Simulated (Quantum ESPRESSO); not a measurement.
System: zincblende GaP, space group F-43m (No. 216), 2 atoms in the primitive cell. The cell is scaled uniformly. Method: r2SCAN with D3(BJ) dispersion, SG15 PBE 1.2, no spin polarisation, no spin-orbit coupling, 6×6×6 k mesh, 1197 eV cutoff, Fermi-Dirac smearing of 0.05 eV (Quantum ESPRESSO 7.5).

At 20.24 Å³/atom the lowest conduction levels at the points plotted lie 1.85 eV (L), 1.92 eV (X) and 2.01 eV (Γ) above the valence top at Γ.

Q: How does each level move from 19.03 Å³/atom to 21.45 Å³/atom?

A: L falls by 0.39 eV, X rises by 0.23 eV and Γ falls by 1.06 eV. Straight lines against ln V have slopes of −3.3 eV at L, +1.9 eV at X and −8.8 eV at Γ. Going by straight lines between the points, the lowest is the one at X up to about 19.94 Å³/atom, the one at L up to about 20.85 Å³/atom and the one at Γ beyond. With the valence top at Γ, the lowest of these transitions turns from indirect to direct near 20.85 Å³/atom.

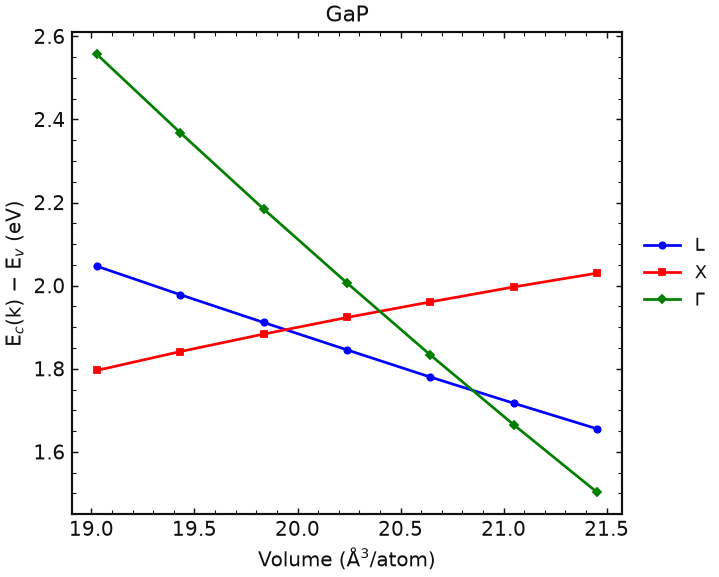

Lowest conduction level at each named k point, counted from the valence-band top at Γ.

| volume | L (eV) | X (eV) | Γ (eV) |
| --- | --- | --- | --- |
| 19.03 Å³/atom | 2.05 | 1.80 | 2.56 |
| 19.43 Å³/atom | 1.98 | 1.84 | 2.37 |
| 19.84 Å³/atom | 1.91 | 1.88 | 2.18 |
| 20.24 Å³/atom | 1.85 | 1.92 | 2.01 |
| 20.65 Å³/atom | 1.78 | 1.96 | 1.83 |
| 21.05 Å³/atom | 1.72 | 2.00 | 1.66 |
| 21.45 Å³/atom | 1.66 | 2.03 | 1.50 |

The potentials were made for another functional. Measured GaP has its conduction bottom near X; the order of its valleys hangs on the functional and the volume. LDA, GGA and most meta-GGA functionals understate gaps.

Timing: 7 timed runs behind this (r2SCAN+D3(BJ) single point; inputs of 2 atoms) took 4.2 to 4.4 min of wall time each (median 4.3 min), on 2 MPI ranks of Arm Neoverse V1. Launch command: `OMP_NUM_THREADS=1 mpirun -n 2 pw.x -nk 2 -in pw.in > pw.out`. The hosts were shared with other jobs.
